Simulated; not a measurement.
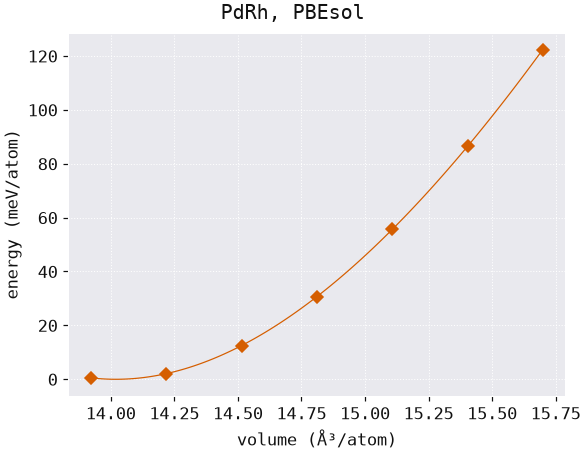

The plot gives the computed energy against volume for PdRh, space group R-3m (No. 166).

Cell as given: a = 4.769 Å, b = 4.769 Å, c = 4.769 Å, α = 33.62°, β = 33.62°, γ = 33.62°; 2 atoms.

Method: all-electron LAPW DFT, no spin polarisation; energies at scaled volumes of the given cell, shape and fractions fixed, counted from the fit's minimum, third-order Birch-Murnaghan fit. Level: PBEsol.

- k mesh: 11×11×11
- occupations: Fermi–Dirac
- smearing width: 0.05 eV
- potentials: all electron LAPW, scalar relativistic
- program settings: basis error eV/atom 0.001

This calculation gives: equilibrium volume 14.02 Å³/atom and bulk modulus 248 GPa.

Now the level changes from PBEsol to r2SCAN. How do these quantities change?

The equilibrium volume rises from 14.02 to 14.30 Å³/atom (+2.0 %) and the bulk modulus falls from 248 to 231 GPa (−6.9 %).

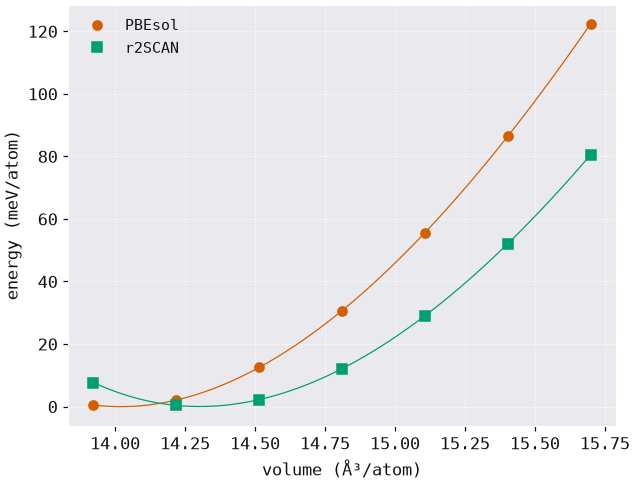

The two results together.

For both, limits of the calculation: shape and atomic fractions are frozen while scaling, which makes layered, chain and framework solids too stiff.

V0 and the bulk modulus come from third-order Birch–Murnaghan fits.

Wall-clock times with 2 atoms in the input: r2SCAN equation of state, 3.3 min on one thread of AMD EPYC 9R45 (Zen 5); PBEsol equation of state, 11 min on one thread of Arm Neoverse N1. The times give a sense of scale, and aren't a controlled comparison. The hosts were shared, and the program was a development build.
